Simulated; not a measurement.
# TiO: what the fields show

```cif
data_structure
_symmetry_space_group_name_H-M 'P 1'
_symmetry_Int_Tables_number 1
_cell_length_a 9.2079
_cell_length_b 4.1229
_cell_length_c 5.7597
_cell_angle_alpha 90.000
_cell_angle_beta 107.357
_cell_angle_gamma 90.000
_cell_volume 208.70
loop_
_atom_site_label
_atom_site_type_symbol
_atom_site_fract_x
_atom_site_fract_y
_atom_site_fract_z
_atom_site_occupancy
Ti1 Ti 0.00000 0.00000 0.50000 1
Ti2 Ti 0.50000 0.50000 0.50000 1
Ti3 Ti 0.33530 0.00000 0.16986 1
Ti4 Ti 0.83530 0.50000 0.16986 1
Ti5 Ti 0.16470 0.50000 0.83014 1
Ti6 Ti 0.66470 0.00000 0.83014 1
Ti7 Ti 0.34799 0.00000 0.67594 1
Ti8 Ti 0.84799 0.50000 0.67594 1
Ti9 Ti 0.15201 0.50000 0.32406 1
Ti10 Ti 0.65201 0.00000 0.32406 1
O1 O 0.16934 0.00000 0.34170 1
O2 O 0.66934 0.50000 0.34170 1
O3 O 0.33066 0.50000 0.65830 1
O4 O 0.83066 0.00000 0.65830 1
O5 O 0.16960 0.00000 0.83196 1
O6 O 0.66960 0.50000 0.83196 1
O7 O 0.33040 0.50000 0.16804 1
O8 O 0.83040 0.00000 0.16804 1
O9 O 0.00000 0.50000 0.00000 1
O10 O 0.50000 0.00000 0.00000 1
```

Space group C2/m; computed without spin polarisation.

All numbers below come from DFT PBEsol, scalar-relativistic, plane waves, PAW.

Core electrons are frozen (PAW), and the valence fields are smoothed inside the atomic spheres.

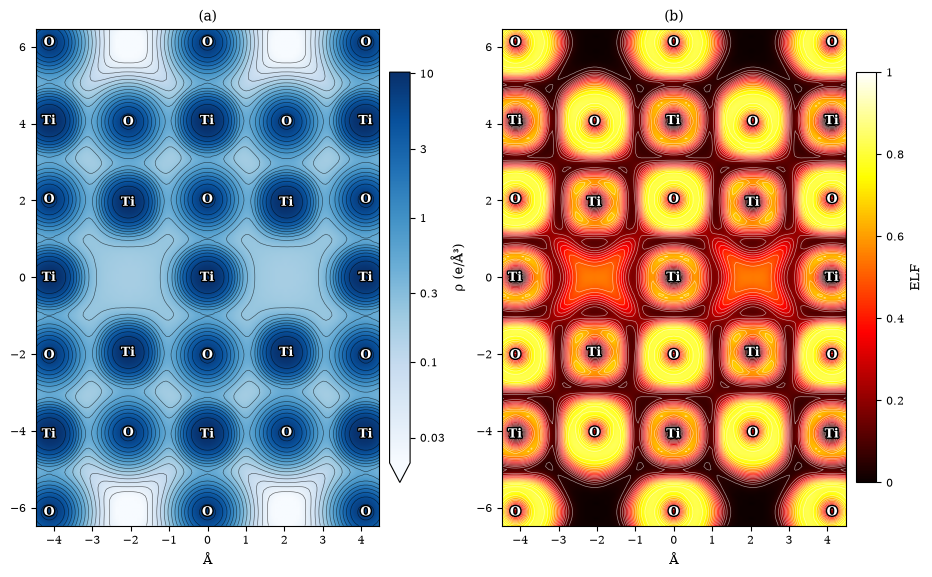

Figure 1. (a) valence electron density; (b) ELF on the (101) plane of the conventional cell.

**Read the bonding off the picture.**

- The section cuts through Ti and O sites.
- Ti–O (2.03 Å): ρ at the midpoint is about 0.55 e/Å³; the ELF peaks at about 0.85 in the valence shell of O, 0.6 Å from its nucleus, and is about 0.15 at the midpoint (no localised pair shows between them).
- Ti–O (2.05 Å): ρ at the midpoint is about 0.52 e/Å³; the ELF peaks at about 0.85 in the valence shell of O, 0.6 Å from its nucleus, and is about 0.15 at the midpoint: no shared electron pair shows on this line.
- Ti–Ti (2.84 Å): the density is about 0.23 e/Å³ at the midpoint; the ELF is about 0.25 at the midpoint; no shared electron pair shows on this line.
- Between the atoms the lowest density in this plane is 0.01 e/Å³.
- The features right at Ti lie inside the PAW spheres, where the map follows smoothed inner orbitals and isn't to be read closely.

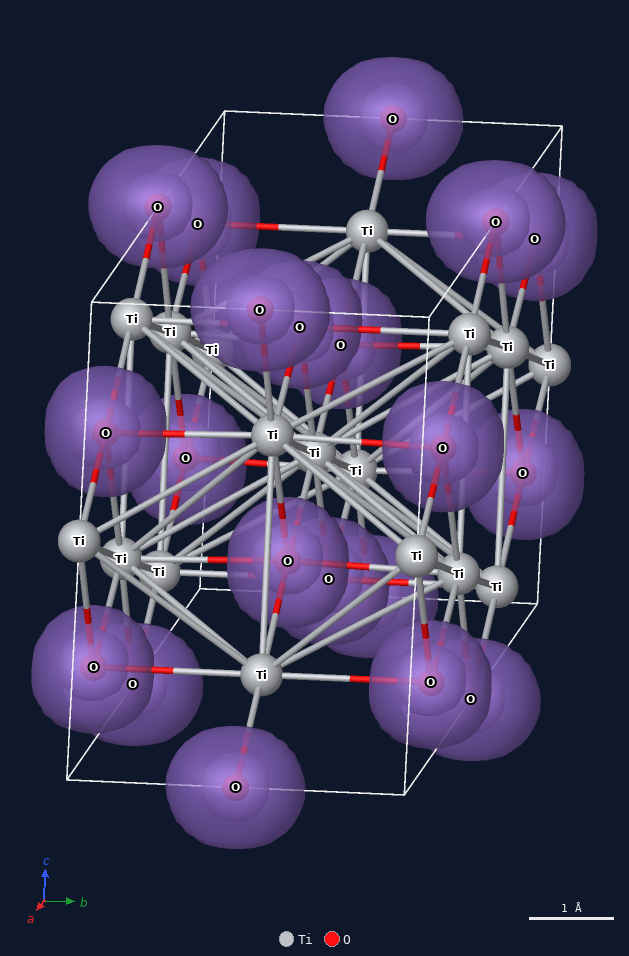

Figure 2. Isosurface of the electron localisation function at 0.75 (purple), seen slightly off an axis. Core shells and regions of very low density are left out. Sticks mark near contacts.

**Where are the electrons localised?**

The surface consists of ten regions wrapped around O (the valence shell of each), counted in one cell of 20 atoms. Regions shared between cells count once. Profiles from the grid: Ti–O (1.97 Å): the ELF peaks at about 0.80 in the valence shell of O, 0.6 Å from its nucleus, and is about 0.15 at the midpoint; no shared electron pair shows on this line. Ti–Ti (2.78 Å): the ELF is about 0.25 at the midpoint (no localised pair shows between them).

**Does the calculation give a band gap?**

It has no gap at the Fermi level in this calculation; for some compounds with open d or f shells that is a failure of the functional, or of the magnetic order tried, and not a property.

Cost: the PBEsol cell relaxation behind this (10 atoms in its input) took 3.6 min on 2 threads of Arm Neoverse V2, with a peak memory of 1.1 GiB. Command: `dft run input.yaml --threads 2 --pin off --max-ram 5120MiB --backend cpu --events-out ev --progress --plain --runs-dir out`. The host was shared with other jobs. The program was a development build.
